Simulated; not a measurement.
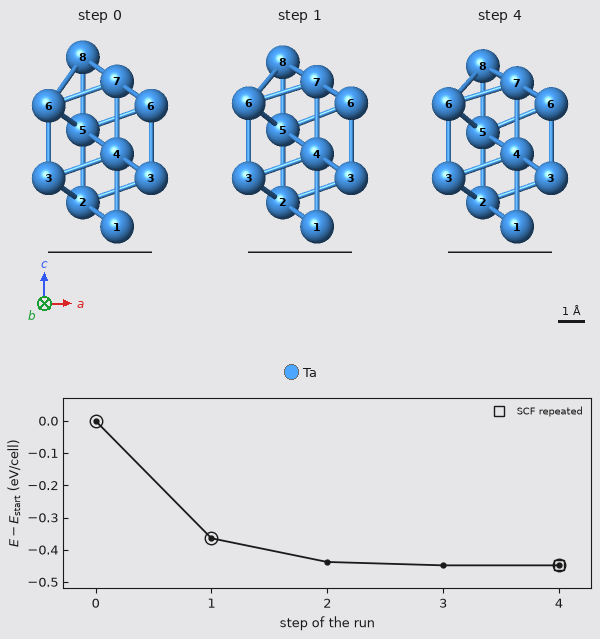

Frames of a constrained relaxation of a slab of composition Ta (cut from the Im-3m phase), marked on the history of the run. A ball-and-stick model of the 1 × 2 repeat of the cell, outlined in the plane, without the vacuum, seen along the b axis.

Case: clean slab, lower half held. The slab is the (1 1 1) face of Ta. 4 atoms are held fixed.

The calculation used DFT PBEsol, scalar-relativistic, plane waves, PAW.

Input
```yaml
crystal:
  lattice:
    - [4.6393552034, 0.0, 0.0]
    - [-2.3196776017, 4.0177994633, 0.0]
    - [0.0, 0.0, 23.6290309072]
  atoms:
    - { symbol: Ta, position: [0.6666666667, 0.3333333333, 0.359726983] }
    - { symbol: Ta, position: [0.3333333333, 0.6666666667, 0.3998049879] }
    - { symbol: Ta, position: [0.0, 0.0, 0.4398829927] }
    - { symbol: Ta, position: [0.6666666667, 0.3333333333, 0.4799609976] }
    - { symbol: Ta, position: [0.3333333333, 0.6666666667, 0.5200390024] }
    - { symbol: Ta, position: [0.0, 0.0, 0.5601170073] }
    - { symbol: Ta, position: [0.6666666667, 0.3333333333, 0.6001950121] }
    - { symbol: Ta, position: [0.3333333333, 0.6666666667, 0.640273017] }
basis:
  ecutwfc: 420
kpoints:
  mp_grid: { grid: [6, 6, 1] }
hamiltonian:
  xc: pbesol
scf:
  occupations: { method: gaussian, width: 0.1 }
output:
  forces: true
  eigenvalues: true
relax:
  adjacent_minimum: "off"
  f_tol: 0.03
  max_steps: 70
  constraints: [{ sites: [0, 1, 2, 3] }]
efield:
  axis: 3
  dipole_correction: true
  ramp_width: 0.04
```

Run as
```bash
dft run input.yaml --threads 4 --pin off --max-ram 10240MiB --backend cpu --events-out ev --progress --plain --runs-dir out
```

Question: What happens along the run?

Answer: Over 3 accepted moves (4 points after the start) the energy falls by 0.448 eV per cell of the calculation. Largest force component left free by the constraints: 2.2 eV/Å at the start, 0.023 eV/Å at the end. 1 step only repeated the SCF at the same geometry. The largest move is that of Ta8, 0.34 Å along the normal (−c). The cell doesn't change. Among the contacts that change: Ta5–Ta8 2.841 → 2.601 Å, Ta6–Ta8 3.281 → 3.064 Å, Ta2–Ta5 2.841 → 2.738 Å, Ta7–Ta8 2.841 → 2.760 Å. Cost: 13 s on 4 threads of Intel(R) Xeon(R) 6975P-C (Granite Rapids), on a shared host, peak memory 0.95 GiB. From step 0 to 1: Ta8 moves most (0.19 Å), energy −0.364 eV per cell of the calculation. From step 1 to 4: Ta8 moves most (0.15 Å), energy −84.0 meV per cell of the calculation.
